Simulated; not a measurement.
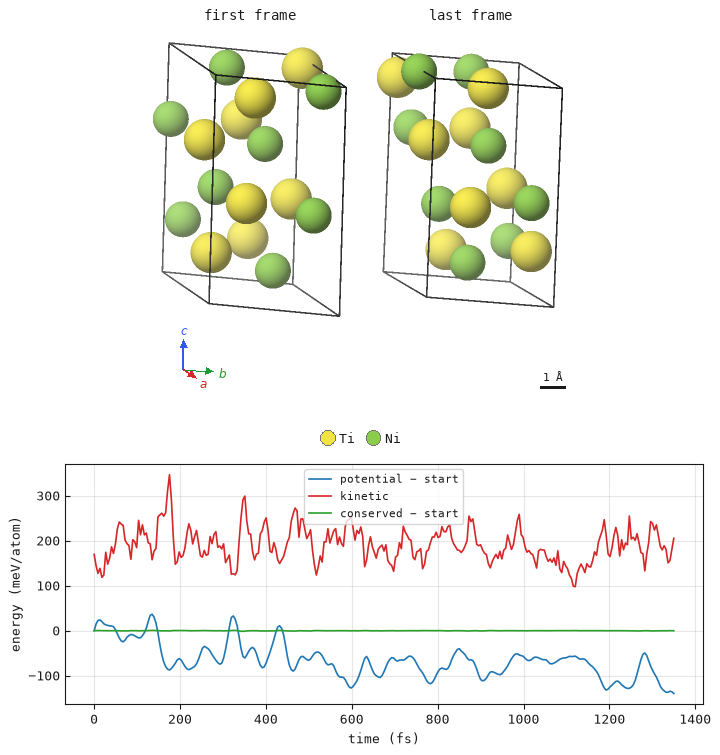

A Born-Oppenheimer molecular dynamics run of a 16-atom cell of TiNi, 1.35 ps long. It starts from the last geometry of an earlier run, with fresh velocities. A spheres-only model of the simulation cell, seen slightly off an axis.

The calculation used an electronic-structure code, DFT PBE, scalar-relativistic, plane waves, PAW. Settings: plane-wave cutoff 420 eV; k-point mesh 2 × 2 × 1; Fermi-Dirac smearing 0.17 eV; low-accuracy preset; volume 1.15 times that of the reference crystal; Langevin thermostat and barostat (NPT); set temperature 1400 K; time step 4.5 fs; friction 0.02 per fs; target pressure 0 GPa.

Input file:
```yaml
accuracy: low
crystal:
  lattice:
    - [-3.036204, -4.303909, 0.0]
    - [3.036204, -4.303909, 0.0]
    - [-1.317842, 0.0, 9.645521]
  atoms:
    - { symbol: Ti, position: [0.869342, 0.30640862, 0.43315715] }
    - { symbol: Ti, position: [0.07335429, 0.61303076, 0.18676557] }
    - { symbol: Ni, position: [0.61745074, 0.61496417, 0.12124102] }
    - { symbol: Ni, position: [0.35258936, 0.25442315, 0.43040439] }
    - { symbol: Ti, position: [0.66590226, 0.42393366, 0.87233276] }
    - { symbol: Ti, position: [0.03255721, 0.55264435, 0.69959169] }
    - { symbol: Ni, position: [0.45431933, 0.58574836, 0.65104143] }
    - { symbol: Ni, position: [0.24243084, 0.35368874, 0.94239195] }
    - { symbol: Ti, position: [0.39979237, 0.81809235, 0.41567309] }
    - { symbol: Ti, position: [0.64570377, 0.12851386, 0.17776721] }
    - { symbol: Ni, position: [0.12035134, 0.09593889, 0.24822459] }
    - { symbol: Ni, position: [0.95694678, 0.79078138, 0.41891028] }
    - { symbol: Ti, position: [0.16278631, 0.95968757, 0.96207611] }
    - { symbol: Ti, position: [0.60996136, 0.06497207, 0.66261414] }
    - { symbol: Ni, position: [0.05169, 0.0058146, 0.67245996] }
    - { symbol: Ni, position: [0.76962973, 0.90653651, 0.94065496] }
basis:
  ecutwfc: 420.0
kpoints:
  mp_grid: { grid: [2, 2, 1] }
hamiltonian:
  xc: pbe
scf:
  occupations: { method: fermi_dirac, width: 0.17 }
  lower_state_search: "off"
md:
  timestep: 4.5
  n_steps: 300
  ensemble: npt_langevin
  temperature: 1400.0
  initial_velocities: maxwell_boltzmann
  seed: 57509
  friction: 0.02
  pressure: 0.0
  fix_cell: []
```

Command:
```bash
dft run input.yaml --threads 2 --pin off --max-ram 5120MiB --backend cpu --events-out ev --progress --plain --runs-dir out
```

### Is this trajectory numerically sound?

The conserved quantity stays between −1.4 and 0.63 meV per atom of its start. A straight-line fit has a slope that amounts to −0.093 meV per atom over 1.35 ps (under 0.1 % of the mean kinetic energy), its mean offset in the second half is under 0.1 %, and the ripple about the line is 0.8 % of the kinetic energy's fluctuation. With a drift under 2 % and a ripple under 7 %, the integration is accurate. The mean temperature in the second half is 1412 K (standard deviation 251 K). The pressure hasn't settled at its target of 0.0 GPa. The potential energy in the second half lies on average 83.1 meV per atom below the first frame. The mean pressure there is −1.7 GPa. The volume ends −9.5 % from the start.

Limits of the set-up: the k-point mesh is coarse for a cell with partly filled bands; the program's low-accuracy preset was used; an element that often carries a moment was run without spin polarisation.

Cost: 13 min on 2 threads of Intel(R) Xeon(R) Platinum 8488C (Sapphire Rapids), on a shared host, peak memory 0.92 GiB.
